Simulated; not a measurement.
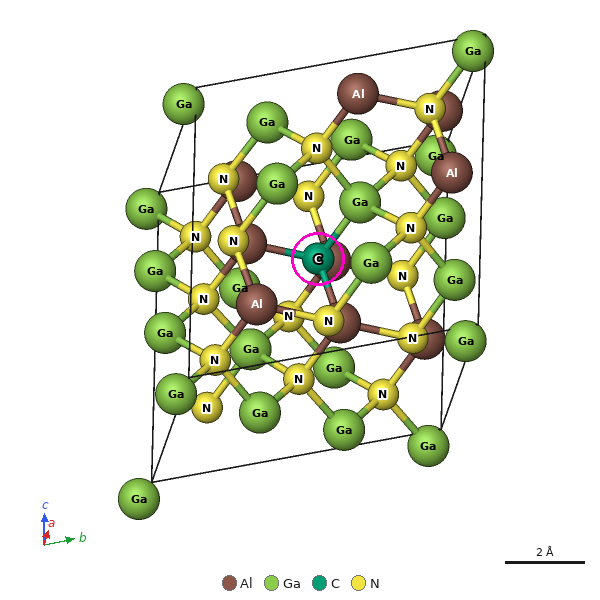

An orthographic ball-and-stick view of the structure, from a general direction. One supercell is framed, with atoms on its boundary repeated. The host is AlGaN₂, in a cell of 36 sites, and the cell carries a charge of -1. A ring marks the defect's site.

### What defect is present?

Carbon on a nitrogen site (a substitutional impurity). It is bonded to three Al and one Ga in a tetrahedral arrangement (about 1.9 Å to Al, 1.9 Å to Ga).

The atoms were relaxed in the host's cell with the program, DFT PBE, scalar-relativistic, plane waves, PAW.

The PBE relaxation behind this (36 atoms in its input) took 82 s of wall time on 4 threads of Intel Xeon at 2.5 GHz (Skylake/Cascade Lake), with a peak memory of 1.4 GiB. The machine was shared, and the program was a development build.
